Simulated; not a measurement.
InGaAs$_{2}$

```
In Ga As
1.0
     0.00000    4.22500    0.00000
    -4.22500    0.00000    0.00000
     0.00000    0.00000    5.96215
In Ga As
1 1 2
Direct
  0.99050 0.00000 0.50000
  0.51183 0.50000 0.00000
  0.01003 0.50000 0.76847
  0.49351 0.00000 0.23152
```

Space group Pm; a cell that goes back to a database of computed crystals (as listed there, or changed since), not necessarily the ambient phase; computed pressure about −2 GPa in this cell.

The calculation used DFT r2SCAN, scalar-relativistic, plane waves, PAW.

In a PAW calculation such maps are meaningful between the atoms, not at the nuclei.

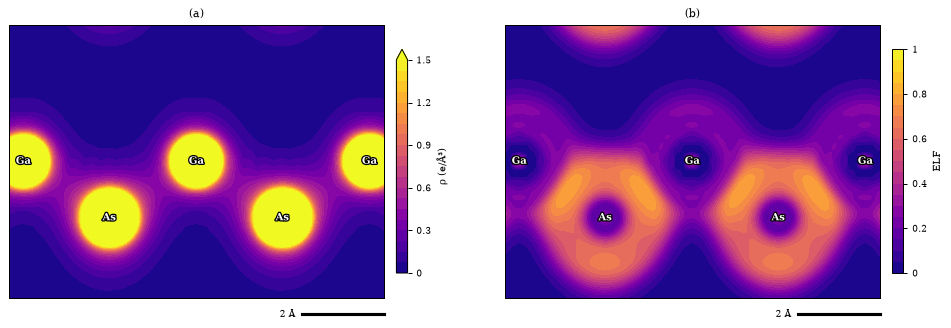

Figure 1. (a) valence electron density; (b) electron localisation function on the (010) plane of the conventional cell.

**Describe what can be read from this map.**

The plane passes through Ga and As nuclei.
Ga–As (2.53 Å): the density is about 0.44 e/Å³ at the midpoint; the ELF peaks at about 0.80 between the atoms: a shared electron pair.
Between the atoms the lowest density in this plane is 0.004 e/Å³.

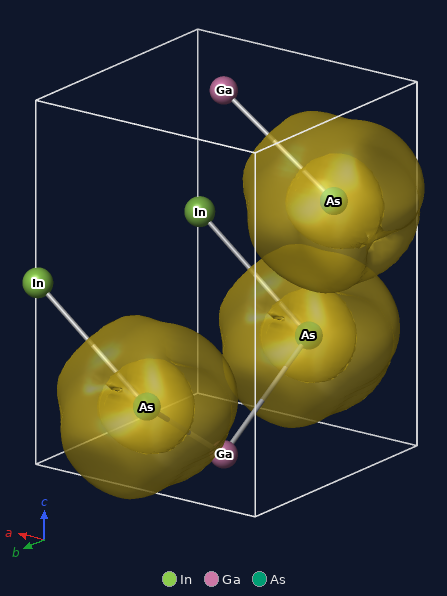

Figure 2. Isosurface of the ELF at 0.6 (yellow), seen at an oblique angle. Core shells and regions of very low density are left out. Sticks mark near contacts.

**What do the ELF domains correspond to?**

The surface consists of two regions on As in which the atom's valence shell and bonds are merged, counted in one cell of 4 atoms. Regions shared between cells count once. Profiles from the grid: Ga–As (2.52 Å): the ELF peaks at about 0.80 between the atoms; a covalent bond. In–As (2.64 Å): the ELF peaks at about 0.75 between the atoms: a shared electron pair.

The r2SCAN single point behind this (4 atoms in its input) took 48 s of wall time on 2 threads of Intel Xeon Platinum 8259CL (Skylake/Cascade Lake), with a peak memory of 0.88 GiB. The command was `dft run input.yaml --threads 2 --pin off --max-ram 5120MiB --backend cpu --events-out ev --progress --plain --runs-dir out`. The host was shared with other jobs. The program was a development build.
